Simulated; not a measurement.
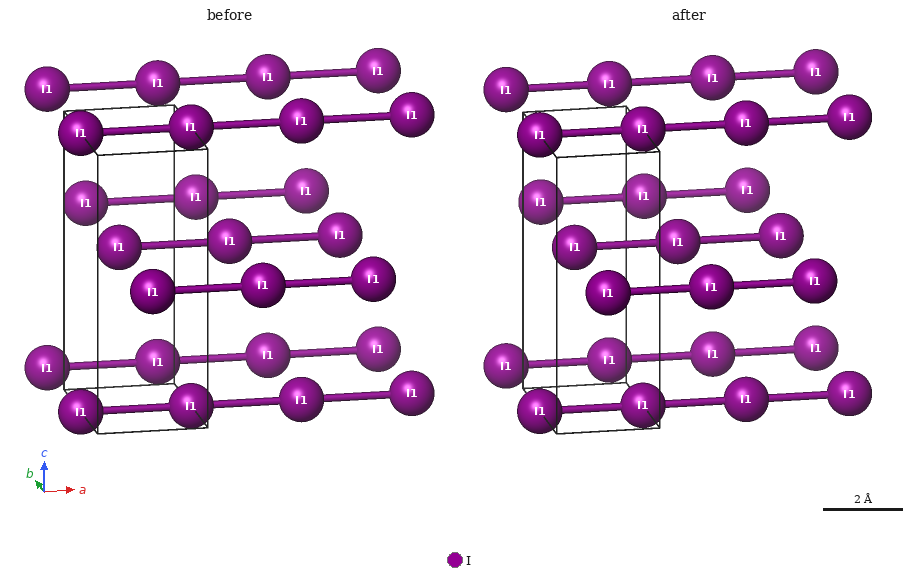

Left: a symmetric starting cell of I. Right: the same structure after one change, at the same scale. The picture is a ball-and-stick view of the conventional cell (2 times the calculation's cell), repeated 3 × 2 × 1 with one cell outlined, seen slightly off an axis. Lengths and directions refer to the drawn axes.

Method: DFT PBEsol, scalar-relativistic, plane waves, PAW. Set-up: plane-wave cutoff 420 eV; k-point mesh 12 × 12 × 18; occupations gaussian; smearing width 0.1 eV; no spin polarisation.

What distinguishes the right structure from the left one?

Answer. The cell is strained by +2.6 % along b, −0.8 % along c, −6.4 % along a (volume −4.7 %), the atoms keeping their fractional coordinates. No relaxation follows. The starting cell wasn't computed here and needn't be at equilibrium, so the pressure needn't be due to the change alone.

What does the change do?

Answer. The pressure is 6.2 GPa (not all of it need come from the change, since the unchanged cell can be under pressure at this level too). The principal stresses (compression positive) are 20.3 GPa along a, −0.4 GPa along c, −1.3 GPa along b. All forces vanish by symmetry. Some distances before and after: I–I 2.880 → 2.698 Å. The space group stays C2/m (No. 12).

Limits of the set-up: an odd number of electrons was run without spin polarisation, which fails if the electron would localise.

Cost: the PBEsol single point behind this took 41 s (wall time) on one thread (processor not recorded). Command: `dft run input.yaml --threads 1 --pin off --max-ram 1331MiB --backend cpu --events-out ev --progress --plain --runs-dir out`. The program was a development build.
